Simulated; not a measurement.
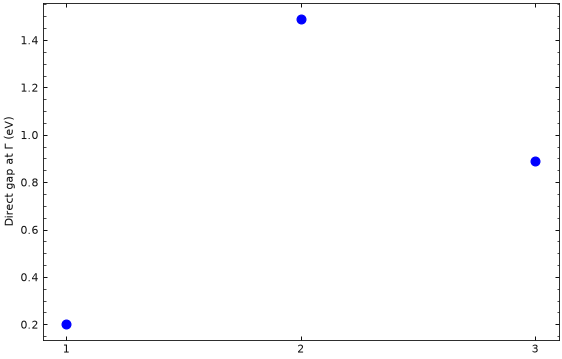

Direct gap at Γ, by several methods on one cell of In2Te3, space group Imm2 (No. 44), 5 atoms in the primitive cell; a = 7.77 Å, b = 7.77 Å, c = 7.77 Å, α = 146.54°, β = 60.67°, γ = 130.97°. All runs are without spin-orbit coupling and carry no moments. The smallest gap is indirect or lies off these points.

**Which column is which method? They are PBE0, HSE06 and PBE.**

1 is PBE; 2 is PBE0; 3 is HSE06.

```csv
method,program,Γ (eV)
PBE,unnamed code,0.20
HSE06,unnamed code,0.89
PBE0,unnamed code,1.49
```

Settings. PBE: built-in PAW, 7×7×7 k mesh, 420 eV cutoff, Fermi-Dirac smearing of 0.05 eV. HSE06: built-in PAW, 6×6×6 k mesh, 420 eV cutoff, Fermi-Dirac smearing of 0.05 eV. PBE0: built-in PAW, 6×6×6 k mesh, 420 eV cutoff, Fermi-Dirac smearing of 0.05 eV.

These are three of the 5 methods that were run on this cell. The cell is a database's computed one. Spin-orbit coupling is left out, which matters for Te and In. HSE06 and PBE0: the PAW data sets were made with another functional. LDA, GGA and most meta-GGA functionals understate gaps. Over all k points computed the smallest gap is 0.13 eV in PBE, 0.83 eV in HSE06 and 1.43 eV in PBE0.

Run times: 3 timed runs behind this (inputs of 5 atoms) needed 53 s to 10 min of wall time each, on 2 threads of AMD EPYC 7R13 (Zen 3) or Intel Xeon Platinum 8259CL (Skylake/Cascade Lake), plus one NVIDIA H100 GPU for 2 of the runs. The hosts were shared, so the times are rough. The program was a development build.
